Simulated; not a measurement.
**Run report: Al₇In₈NiSb₁₆, geometry relaxation (part 1 of 4)**

Al₇In₈NiSb₁₆ (defect cell, 32 atoms in the cell), computed with DFT PBE, scalar-relativistic, plane waves, PAW, spin-polarised.

The structure derives from a Materials Project entry. It belongs to a series of runs on one base structure; here: Ni on a Al site (a), charge +0, atoms relaxed at the host's cell. Figures and captions count atoms from 1; the log counts them from 0 in places.

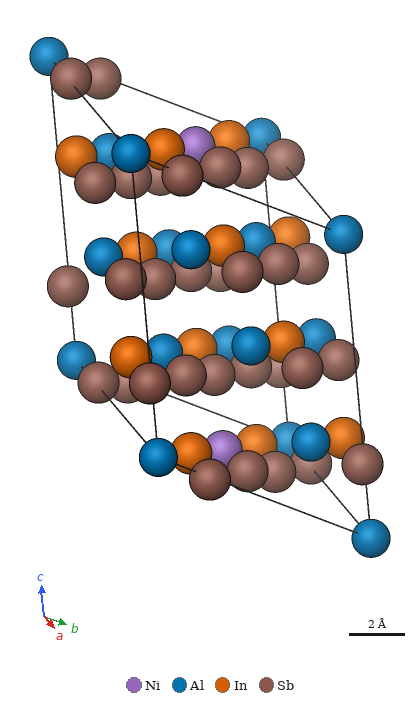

**Figure 1.** The structure as given in the input (spheres-only view of the cell of the calculation, seen slightly off an axis). An atom can appear more than once, as a periodic image.

**Input**
```yaml
crystal:
  lattice:
    - [0.0, -9.0766373444, 6.430710872]
    - [-9.0766373444, 0.0, -6.430710872]
    - [9.0766373444, 0.0, -6.430710872]
  atoms:
    - { symbol: Ni, position: [0.5052508805, 0.4943045669, 0.998157826], spin: 2.0 }
    - { symbol: Al, position: [1.0, 0.75, 0.25] }
    - { symbol: Al, position: [0.5, 0.75, 0.75] }
    - { symbol: Al, position: [0.5, 0.25, 0.25] }
    - { symbol: Al, position: [1.0, 0.5, 0.5] }
    - { symbol: Al, position: [1.0, 1.0, 1.0] }
    - { symbol: Al, position: [0.5, 1.0, 0.5] }
    - { symbol: Al, position: [1.0, 0.25, 0.75] }
    - { symbol: In, position: [0.25, 0.0, 0.75] }
    - { symbol: In, position: [0.75, 0.25, 0.0] }
    - { symbol: In, position: [0.25, 0.25, 0.5] }
    - { symbol: In, position: [0.25, 0.75, 0.0] }
    - { symbol: In, position: [0.75, 0.0, 0.25] }
    - { symbol: In, position: [0.75, 0.5, 0.75] }
    - { symbol: In, position: [0.25, 0.5, 0.25] }
    - { symbol: In, position: [0.75, 0.75, 0.5] }
    - { symbol: Sb, position: [0.25, 0.0088067331, 0.0088067331] }
    - { symbol: Sb, position: [0.75, 0.2588067331, 0.2588067331] }
    - { symbol: Sb, position: [0.2488326699, 0.2571614185, 0.7473950586] }
    - { symbol: Sb, position: [0.25, 0.7588067331, 0.2588067331] }
    - { symbol: Sb, position: [0.75, 0.0088067331, 0.5088067331] }
    - { symbol: Sb, position: [0.7542799886, 0.5163072448, 0.0134478317] }
    - { symbol: Sb, position: [0.25, 0.5088067331, 0.5088067331] }
    - { symbol: Sb, position: [0.75, 0.7588067331, 0.7588067331] }
    - { symbol: Sb, position: [0.5, 0.9911932669, 0.7411932669] }
    - { symbol: Sb, position: [1.0, 0.2411932669, 0.9911932669] }
    - { symbol: Sb, position: [0.5, 0.2411932669, 0.4911932669] }
    - { symbol: Sb, position: [0.5027213062, 0.7400557373, 0.9906641917] }
    - { symbol: Sb, position: [1.0, 0.9911932669, 0.2411932669] }
    - { symbol: Sb, position: [1.0, 0.4911932669, 0.7411932669] }
    - { symbol: Sb, position: [0.5004086949, 0.4879468222, 0.2416292088] }
    - { symbol: Sb, position: [1.0, 0.7411932669, 0.4911932669] }
  host:
    lattice:
      - [4.5383186722, 0.0, 0.0]
      - [0.0, 4.5383186722, 0.0]
      - [0.0, 0.0, 6.430710872]
    atoms:
      - { symbol: Al, position: [0.0, 0.0, 0.0] }
      - { symbol: In, position: [0.5, 0.5, 0.5] }
      - { symbol: Sb, position: [0.0, 0.5, 0.2323865338] }
      - { symbol: Sb, position: [0.5, 0.0, 0.7676134662] }
basis:
  ecutwfc: 420
  xc_grid: 2
kpoints:
  mp_grid: { grid: [2, 2, 2], shift: [0.5, 0.5, 0.5] }
hamiltonian:
  xc: pbe
scf:
  occupations: { method: gaussian, width: 0.02 }
output:
  forces: true
  stress: false
  eigenvalues: true
  populations: true
  charged_corrections:
    defect_position: [0.5, 0.5, 1.0]
    epsilon: [[18.0148, 0.0, 0.0], [0.0, 18.0148, 0.0], [0.0, 0.0, 16.9512]]
  write_density: true
  write_potential: true
  elf: true
  volumetric_format: npy
magnetization:
  spin_polarized: true
relax:
  adjacent_minimum: "off"
  f_tol: 0.025
  max_steps: 45
```

Launch command:
```bash
dft run input.yaml --threads 4 --pin off --max-ram 10240MiB --backend cpu --events-out ev --progress --plain --runs-dir out
```

**What the program printed**
```
Engine: dft, aarch64-unknown-linux-gnu
Pseudopotentials: kind: paw
Pseudopotential: Ni, paw, valence charge 18, recommended cutoff 420 eV (normal), Ni.paw
Pseudopotential: Al, paw, valence charge 3, recommended cutoff 420 eV (normal), Al.paw
Pseudopotential: In, paw, valence charge 13, recommended cutoff 420 eV (normal), In.paw
Pseudopotential: Sb, paw, valence charge 15, recommended cutoff 420 eV (normal), Sb.paw
Functional definition: PBE
  parameter kappa = 0.804
  parameter beta = 0.06672455060314922
  exchange = pbe_x(kappa = kappa, mu = beta*pi^2/3)
  correlation = pbe_c(beta = beta)
Crystal: 32 atoms, lattice volume = 1059.593 Å³
Basis set: ecut = 420 eV, 20833 PW (Γ), exchange–correlation on 150×150×150 points (8 copies of the dense FFT grid, shifted against one another)
Bands: 231, of which v1, the nominal top of the filled ones, is band 192 counted from 1 (191 counted from 0)
Symmetry: 1 space group operations
Space group: P1 (ITA 1), of the structure as read, at distance tolerance 1.0e-4 Å
Magnetic group: BNS 1.1 (UNI 1), of the structure as read, at distance tolerance 1.0e-4 Å
k-points: 4 of 8 (time reversal used)
Non-local potential: Ni, projectors of the file, l = 0: 3, l = 1: 2, l = 2: 3, l = 3: 1
Non-local potential: Al, projectors of the file, l = 0: 2, l = 1: 2, l = 2: 1
Non-local potential: In, projectors of the file, l = 0: 2, l = 1: 2, l = 2: 2, l = 3: 2
Non-local potential: Sb, projectors of the file, l = 0: 2, l = 1: 2, l = 2: 2, l = 3: 2
PAW form: soft (Blöchl's): semilocal exchange-correlation on the pseudo side does not see the compensation charge
PAW one-centre angular grid: Ni, 590 points (default); XC on 64 Gauss nodes
PAW one-centre angular grid: Al, 110 points (default); XC on 64 Gauss nodes
PAW one-centre angular grid: In, 590 points (default); XC on 64 Gauss nodes
PAW one-centre angular grid: Sb, 590 points (default); XC on 64 Gauss nodes
Initial density: superposition of atomic densities (chi_scale 0.1, normalization cell)
Starting moments: Σ|m| = 2 μB on 1 of 32 sites
Initial wavefunctions: pseudopotential atomic-orbital guess
Functional: x = pbe(κ = 0.804, μ = 0.2195149727645171), c = pbe(β = 0.06672455060314922)
iter 1 solved again at ethr=2.03e-3 eV; its pass at ethr=3.10e-3 eV (dr2=7.76e0 eV) is discarded
SCF iter   1: F=—  HF=-158138.949238 eV  |F-HF|=—  |Δ(HF+E_count)|=         —  Δρ=1.61e-2 (↑1.21e-2 ↓1.61e-2)  dr2=7.78e0  dr2_m=4.54e-1  M=2.899 μB ∫|m|=2.900 μB  β_m=0.30  ethr=2.03e-3  ⟨swp⟩=2.2  Hψ=9011  notcnv=0
Mixer restart at iter 1: flushing history
preconditioner: auto → Resta (q_TF=auto, 2.303 Å⁻¹)  ε∞=3.5  [insulator: Δε(μ)=0.027 eV  Ē_g=10.637 eV  σ=0.020 eV  W_gap=0.66  n_scr=224 (ndim 8)  ℏωp=16.7 eV  f_vac=0.003  D(μ)=11.04/eV (n_scr^D=42)  ε∞_Penn≈3.5]
spin=Collinear: Resta preconditioning applied to the charge; magnetization (m = ρ↑ − ρ↓) channel mixes plain (no charge-response kernel on spin).
SCF iter   2: F=—  HF=-158138.937514 eV  |F-HF|=—  |Δ(HF+E_count)|=   1.17e-2  Δρ=1.10e-2 (↑9.76e-3 ↓1.10e-2)  dr2=3.89e0  dr2_m=2.55e-1  M=2.933 μB ∫|m|=2.935 μB  β_m=0.64  ethr=2.03e-3  ⟨swp⟩=2.5  Hψ=2438  notcnv=0
SCF iter   3: F=—  HF=-158139.341692 eV  |F-HF|=—  |Δ(HF+E_count)|=   4.04e-1  Δρ=2.05e-2 (↑5.12e-3 ↓2.05e-2)  dr2=5.78e0  dr2_m=6.11e-1  M=2.281 μB ∫|m|=2.296 μB  β_m=0.48  ethr=1.02e-3  ⟨swp⟩=2.5  Hψ=3717  notcnv=0  defer=268
SCF iter   4: F=—  HF=-158139.167025 eV  |F-HF|=—  |Δ(HF+E_count)|=   1.75e-1  Δρ=3.14e-3 (↑3.14e-3 ↓2.38e-3)  dr2=9.67e-2  dr2_m=5.73e-2  M=2.646 μB ∫|m|=2.661 μB  β_m=0.66  ethr=1.02e-3  ⟨swp⟩=2.9  Hψ=3513  notcnv=0  defer=268
SCF iter   5: F=—  HF=-158139.209242 eV  |F-HF|=—  |Δ(HF+E_count)|=         —  Δρ=4.00e-3 (↑7.84e-4 ↓4.00e-3)  dr2=1.17e-1  dr2_m=5.29e-2  M=2.386 μB ∫|m|=2.406 μB  β_m=0.66  ethr=2.53e-5  ⟨swp⟩=2.4  Hψ=3710  notcnv=0  defer=269
SCF iter   6: F=—  HF=-158139.212213 eV  |F-HF|=—  |Δ(HF+E_count)|=   2.97e-3  Δρ=1.23e-3 (↑3.11e-4 ↓1.23e-3)  dr2=9.57e-3  dr2_m=5.01e-3  M=2.395 μB ∫|m|=2.414 μB  β_m=0.82  ethr=2.53e-5  ⟨swp⟩=2.5  Hψ=2817  notcnv=0  defer=269
SCF iter   7: F=—  HF=-158139.213387 eV  |F-HF|=—  |Δ(HF+E_count)|=   1.17e-3  Δρ=4.28e-4 (↑2.18e-4 ↓4.28e-4)  dr2=3.23e-3  dr2_m=1.35e-4  M=2.414 μB ∫|m|=2.431 μB  β_m=0.81  ethr=2.50e-6  ⟨swp⟩=2.0  Hψ=3592  notcnv=0  defer=269
SCF iter   8: F=—  HF=-158139.213480 eV  |F-HF|=—  |Δ(HF+E_count)|=   9.35e-5  Δρ=9.42e-5 (↑4.55e-5 ↓9.42e-5)  dr2=1.00e-4  dr2_m=2.51e-5  M=2.397 μB ∫|m|=2.415 μB  β_m=0.91  ethr=8.44e-7  ⟨swp⟩=2.0  Hψ=3427  notcnv=0  defer=269
SCF iter   9: F=—  HF=-158139.213576 eV  |F-HF|=—  |Δ(HF+E_count)|=   9.59e-5  Δρ=1.10e-4 (↑1.85e-5 ↓1.10e-4)  dr2=1.18e-4  dr2_m=3.29e-5  M=2.385 μB ∫|m|=2.402 μB  β_m=0.91  ethr=2.61e-8  ⟨swp⟩=2.0  Hψ=3451  notcnv=0  defer=269
SCF iter  10: F=—  HF=-158139.213586 eV  |F-HF|=—  |Δ(HF+E_count)|=   1.05e-5  Δρ=2.33e-5 (↑8.65e-6 ↓2.33e-5)  dr2=3.32e-6  dr2_m=1.90e-6  M=2.381 μB ∫|m|=2.398 μB  β_m=0.91  ethr=2.61e-8  ⟨swp⟩=2.0  Hψ=3373  notcnv=0  defer=269
SCF iter  11: F=—  HF=-158139.213588 eV  |F-HF|=—  |Δ(HF+E_count)|=   1.36e-6  Δρ=3.06e-5 (↑3.21e-6 ↓3.06e-5)  dr2=8.54e-6  dr2_m=2.44e-6  M=2.381 μB ∫|m|=2.398 μB  β_m=0.91  ethr=8.68e-10  ⟨swp⟩=2.2  Hψ=3383  notcnv=0  defer=269
SCF iter  12: F=—  HF=-158139.213589 eV  |F-HF|=—  |Δ(HF+E_count)|=   1.50e-6  Δρ=1.09e-5 (↑2.70e-6 ↓1.09e-5)  dr2=1.71e-6  dr2_m=2.55e-7  M=2.381 μB ∫|m|=2.398 μB  β_m=0.91  ethr=8.68e-10  ⟨swp⟩=2.0  Hψ=3381  notcnv=0  defer=269
SCF iter  13: F=-158139.213588 eV  HF=-158139.213589 eV  |F-HF|=1.73e-6  |Δ(HF+E_count)|=   1.01e-7  Δρ=1.25e-5 (↑1.43e-6 ↓1.25e-5)  dr2=1.92e-6  dr2_m=3.27e-7  M=2.380 μB ∫|m|=2.397 μB  ethr=4.46e-10  ⟨swp⟩=15.1  Hψ=16300  notcnv=0
SCF 1 converged in 13 iterations: F = -158139.213588 eV  dr2 = 1.92e-6
  greatest PAW one-centre occupation: 1.002 electrons in one spin orbital (limit 2), on the Ni atom at site 0 (counted from 0), in its partial waves of l = 1
relax step   1: F+E_penalty+E_count = -158139.21358763 eV  Δ(F+E_penalty+E_count) = +0.000e0 eV  max|allowed force component| = 1.026e0 eV/Å  Δτ_max = 0.0000 Å  (13 SCF iters, dr2 threshold 1.56e-5 eV, accepted)
Initial density: handed on by an earlier stage of this run
Starting moments: Σ|m| = 2 μB on 1 of 32 sites; this step starts from the density that it was given
Initial wavefunctions: those handed on with the density
iter 1 solved again at ethr=2.75e-5 eV; its pass at ethr=3.10e-3 eV (dr2=1.05e-1 eV) is discarded
SCF iter   1: F=—  HF=-158139.583583 eV  |F-HF|=—  |Δ(HF+E_count)|=         —  Δρ=3.79e-3 (↑3.63e-3 ↓3.79e-3)  dr2=1.12e-1  dr2_m=1.06e-1  M=2.003 μB ∫|m|=2.023 μB  β_m=0.30  ethr=2.75e-5  ⟨swp⟩=2.0  Hψ=6195  notcnv=0  defer=268
preconditioner: auto → Kerker (q_TF=auto, 2.303 Å⁻¹)  [metal: Δε(μ)=0.008 eV  Ē_g=10.837 eV  σ=0.020 eV  W_gap=0.23  n_scr=224 (ndim 8)  ℏωp=16.7 eV  f_vac=0.063  D(μ)=14.72/eV (n_scr^D=78)]
spin=Collinear: Kerker preconditioning applied to the charge; magnetization (m = ρ↑ − ρ↓) channel mixes plain (no charge-response kernel on spin).
SCF iter   2: F=—  HF=-158139.591455 eV  |F-HF|=—  |Δ(HF+E_count)|=   7.87e-3  Δρ=3.26e-3 (↑2.51e-3 ↓3.26e-3)  dr2=9.04e-2  dr2_m=6.71e-2  M=2.000 μB ∫|m|=2.018 μB  β_m=0.65  ethr=2.75e-5  ⟨swp⟩=1.6  Hψ=1882  notcnv=0  defer=268
SCF iter   3: F=—  HF=-158139.630356 eV  |F-HF|=—  |Δ(HF+E_count)|=   3.89e-2  Δρ=3.10e-3 (↑2.49e-3 ↓3.10e-3)  dr2=1.92e-1  dr2_m=1.16e-3  M=2.000 μB ∫|m|=2.016 μB  β_m=0.47  ethr=2.36e-5  ⟨swp⟩=3.1  Hψ=3576  notcnv=0  defer=268
SCF iter   4: F=—  HF=-158139.602654 eV  |F-HF|=—  |Δ(HF+E_count)|=   2.77e-2  Δρ=5.29e-4 (↑3.23e-4 ↓5.29e-4)  dr2=1.30e-2  dr2_m=5.67e-4  M=2.000 μB ∫|m|=2.013 μB  β_m=0.54  ethr=2.36e-5  ⟨swp⟩=2.6  Hψ=3732  notcnv=0  defer=262
SCF iter   5: F=—  HF=-158139.601327 eV  |F-HF|=—  |Δ(HF+E_count)|=   1.33e-3  Δρ=2.43e-4 (↑9.29e-5 ↓2.43e-4)  dr2=1.66e-3  dr2_m=9.24e-5  M=2.000 μB ∫|m|=2.014 μB  β_m=0.77  ethr=3.38e-6  ⟨swp⟩=2.0  Hψ=2166  notcnv=0  defer=262
SCF iter   6: F=—  HF=-158139.601796 eV  |F-HF|=—  |Δ(HF+E_count)|=   4.69e-4  Δρ=3.65e-4 (↑7.42e-5 ↓3.65e-4)  dr2=1.73e-3  dr2_m=2.22e-4  M=2.000 μB ∫|m|=2.014 μB  β_m=0.77  ethr=4.32e-7  ⟨swp⟩=2.0  Hψ=1985  notcnv=0  defer=262
SCF iter   7: F=—  HF=-158139.601854 eV  |F-HF|=—  |Δ(HF+E_count)|=   5.89e-5  Δρ=1.09e-4 (↑2.88e-5 ↓1.09e-4)  dr2=2.69e-4  dr2_m=1.89e-5  M=2.000 μB ∫|m|=2.014 μB  β_m=0.87  ethr=4.32e-7  ⟨swp⟩=2.0  Hψ=3392  notcnv=0  defer=262
SCF iter   8: F=—  HF=-158139.601879 eV  |F-HF|=—  |Δ(HF+E_count)|=   2.48e-5  Δρ=8.94e-5 (↑3.17e-5 ↓8.94e-5)  dr2=1.67e-4  dr2_m=8.73e-6  M=2.000 μB ∫|m|=2.014 μB  β_m=0.93  ethr=7.01e-8  ⟨swp⟩=2.0  Hψ=1999  notcnv=0  defer=262
SCF iter   9: F=—  HF=-158139.601880 eV  |F-HF|=—  |Δ(HF+E_count)|=   1.01e-6  Δρ=1.01e-5 (↑5.09e-6 ↓1.01e-5)  dr2=6.23e-6  dr2_m=1.87e-7  M=2.000 μB ∫|m|=2.014 μB  β_m=0.97  ethr=4.35e-8  ⟨swp⟩=2.0  Hψ=3373  notcnv=0  defer=262
SCF iter  10: F=-158139.601879 eV  HF=-158139.601882 eV  |F-HF|=3.43e-6  |Δ(HF+E_count)|=   2.03e-6  Δρ=1.78e-5 (↑1.98e-6 ↓1.78e-5)  dr2=4.73e-6  dr2_m=7.61e-7  M=2.000 μB ∫|m|=2.014 μB  ethr=1.63e-9  ⟨swp⟩=15.2  Hψ=14840  notcnv=0
SCF 2 converged in 10 iterations: F = -158139.601879 eV  dr2 = 4.73e-6
[... from here on the iterations of each SCF are left out, up to the last one ...]
relax step   2: F+E_penalty+E_count = -158139.60187888 eV  Δ(F+E_penalty+E_count) = -3.883e-1 eV  max|allowed force component| = 2.785e-1 eV/Å  Δτ_max = 0.1948 Å  (10 SCF iters, dr2 threshold 6.57e-5 eV, accepted)
[... from here on the SCF iterations and repeated set-up lines of each step are left out, up to the last step ...]
SCF 3 converged in 9 iterations: F = -158139.666968 eV  dr2 = 3.19e-8
relax step   3: F+E_penalty+E_count = -158139.66696827 eV  Δ(F+E_penalty+E_count) = -6.509e-2 eV  max|allowed force component| = 8.635e-2 eV/Å  Δτ_max = 0.0811 Å  (9 SCF iters, dr2 threshold 4.85e-6 eV, accepted)
SCF 4 converged in 16 iterations: F = -158139.681631 eV  dr2 = 5.32e-10
relax step   4: F+E_penalty+E_count = -158139.68163072 eV  Δ(F+E_penalty+E_count) = -1.466e-2 eV  max|allowed force component| = 3.654e-2 eV/Å  Δτ_max = 0.0352 Å  (16 SCF iters, accepted)
```

Timing: the PBE relaxation behind this (32 atoms in its input) needed 14 min on 4 threads of Arm Neoverse V1, with a peak memory of 4.9 GiB. The machine was shared with other jobs. The program was a development build.
